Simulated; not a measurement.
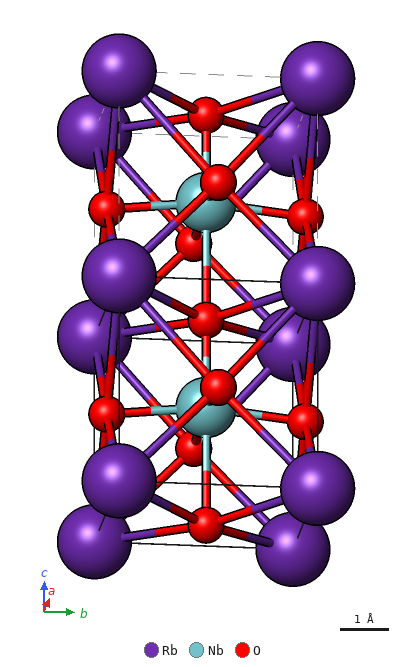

Crystal structure, ball-and-stick style, seen from a general direction. The structure is repeated 1×1×2 times; solid lines mark one simulation cell.

The input file of the run:
```yaml
crystal:
  lattice:
    - [4.209177, 0.0, 0.0]
    - [0.0, 4.209177, 0.0]
    - [0.0, 0.0, 4.53096]
  atoms:
    - { symbol: Rb, position: [0.0, 0.0, 0.0] }
    - { symbol: Nb, position: [0.5, 0.5, 0.5251] }
    - { symbol: O, position: [0.5, 0.5, 0.9509] }
    - { symbol: O, position: [0.5, 0.0, 0.4742] }
    - { symbol: O, position: [0.0, 0.5, 0.4742] }
basis:
  ecutwfc: 420
kpoints:
  mp_grid: { grid: [8, 8, 6] }
hamiltonian:
  xc: pbesol
scf:
  occupations: { method: gaussian, width: 0.05 }
output:
  forces: true
  stress: true
  eigenvalues: true
```

Setup: unnamed code, DFT PBEsol, scalar-relativistic, plane waves, PAW; a plane-wave cutoff of 420 eV, k-point mesh 8×8×6, Gaussian smearing of 0.05 eV, no spin polarisation.

What is the band gap, if any?

A semiconductor at this level, with a gap of 1.21 eV on the k-mesh (the true edges may lie between mesh points, so the gap can be somewhat smaller).

What pressure does the calculation give for this cell?

The computed pressure is -19.9 GPa (stretched: it would shrink).

Origin of the cell: a measured structure from the Crystallography Open Database. The cell was then strained or its atoms displaced on purpose. A calculation with the program used it as input.

At this level of theory the cell isn't at rest (stretched, at -20 GPa and force components up to 2.8 eV/Å), so its distances can differ from those at equilibrium, the more so the softer the solid.

Timing: the PBEsol single point behind this (5 atoms in its input) took 9.7 s on one thread (processor not recorded). The program was a development build.
